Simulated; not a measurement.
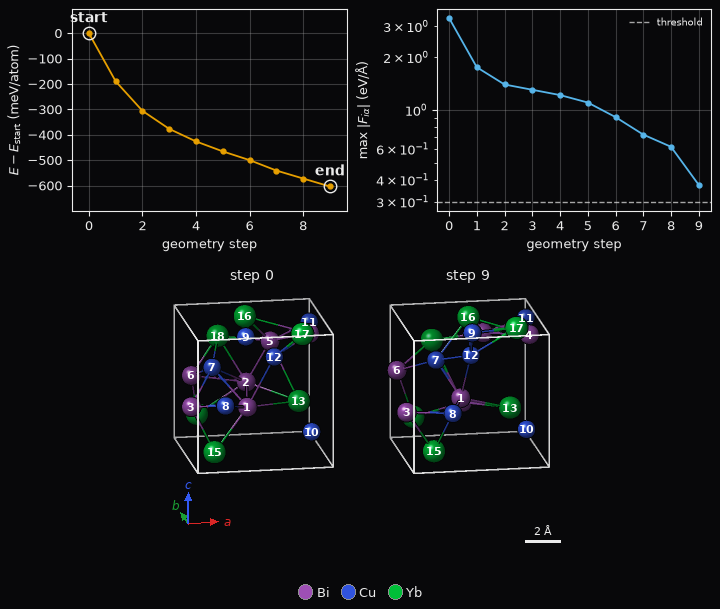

First and last geometry of a relaxation of an amorphous cell of composition YbCuBi (coarse preliminary run), with the history of the run. The picture is a ball-and-stick view of the cell of the calculation, seen slightly off an axis.

All numbers below come from DFT PBE, scalar-relativistic, plane waves, PAW.

The input:
```yaml
crystal:
  lattice:
    - [8.0528454978, 0.0, 0.0]
    - [0.0, 8.0528454978, 0.0]
    - [0.0, 0.0, 8.0528454978]
  atoms:
    - { symbol: Bi, position: [0.4579414543, 0.5229711398, 0.3374364942] }
    - { symbol: Bi, position: [0.520127602, 0.920615832, 0.4158667851] }
    - { symbol: Bi, position: [0.0215402576, 0.3959122274, 0.3946191831] }
    - { symbol: Bi, position: [0.9256559355, 0.5721635476, 0.858176038] }
    - { symbol: Bi, position: [0.6802912535, 0.8348742955, 0.7416904779] }
    - { symbol: Bi, position: [0.1084763413, 0.8900060721, 0.4931479782] }
    - { symbol: Cu, position: [0.220927544, 0.6562232217, 0.6125057446] }
    - { symbol: Cu, position: [0.2436612703, 0.2246708816, 0.4367442808] }
    - { symbol: Cu, position: [0.3846767263, 0.1789104133, 0.964673231] }
    - { symbol: Cu, position: [0.8578101715, 0.0978089412, 0.2470064282] }
    - { symbol: Cu, position: [0.9898024808, 0.948027978, 0.8394708617] }
    - { symbol: Cu, position: [0.6313192797, 0.3782745878, 0.7468324313] }
    - { symbol: Yb, position: [0.8639605714, 0.6728765904, 0.3237124648] }
    - { symbol: Yb, position: [0.1648082512, 0.9752541395, 0.1782402215] }
    - { symbol: Yb, position: [0.1953048919, 0.4127910483, 0.0392605141] }
    - { symbol: Yb, position: [0.4694259172, 0.6980849579, 0.9756996543] }
    - { symbol: Yb, position: [0.8144380845, 0.2422280777, 0.9472478136] }
    - { symbol: Yb, position: [0.3150636867, 0.9580561428, 0.7647154214] }
basis:
  ecutwfc: 420
kpoints:
  mp_grid: { grid: [1, 1, 1] }
hamiltonian:
  xc: pbe
scf:
  occupations: { method: gaussian, width: 0.1 }
  convergence: { dr2_threshold: 0.0001 }
output:
  forces: true
  stress: false
  eigenvalues: true
relax:
  adjacent_minimum: "off"
  f_tol: 0.3
  max_steps: 10
```

Run as
```bash
dft run input.yaml --threads 8 --pin off --max-ram 14336MiB --backend cpu --events-out ev --progress --plain --runs-dir out
```

> Did the run converge, and what did it change?

The relaxation stopped without meeting its thresholds, so the last structure isn't shown to be converged. It used up its limit of 10 steps. The energy falls by 603 meV per atom in 9 geometry steps. Largest force component: 3.4 eV/Å at the start, 0.37 eV/Å at the end. Bi2 moves most: 1.38 Å along [0 1 −3]. Largest moves by element: Bi 1.38 Å, Cu 1.18 Å, Yb 0.84 Å. The lattice vectors keep their values. Among the contacts that change: Bi2–Cu9 4.326 → 2.683 Å, Cu7–Cu12 4.135 → 2.570 Å, Bi2–Cu7 3.584 → 5.056 Å, Bi2–Bi5 3.004 → 4.369 Å. New near contacts form, among them: Bi2–Cu9 (4.33 → 2.68 Å), Cu12–Yb15 (4.24 → 3.15 Å), Cu12–Yb18 (4.24 → 3.00 Å), Cu7–Cu12 (4.14 → 2.57 Å). Near contacts open, among them: Cu7–Yb18 (2.83 → 3.71 Å). Bond angles that change, for instance: Bi2–Bi1–Cu7 67.8° → 108.2°, Bi3–Cu8–Yb18 128.3° → 92.4°, Yb14–Bi6–Yb18 126.2° → 93.1°. Cost: 36 s on 8 threads of Arm Neoverse V1, with other jobs on the host, peak memory 0.74 GiB.

Limits of the set-up: the k-point mesh may be coarse for a cell with partly filled bands; the periodic images lie only 8.1 Å apart, so the values are limited by the cell's size; 4f states are treated without a Hubbard U.
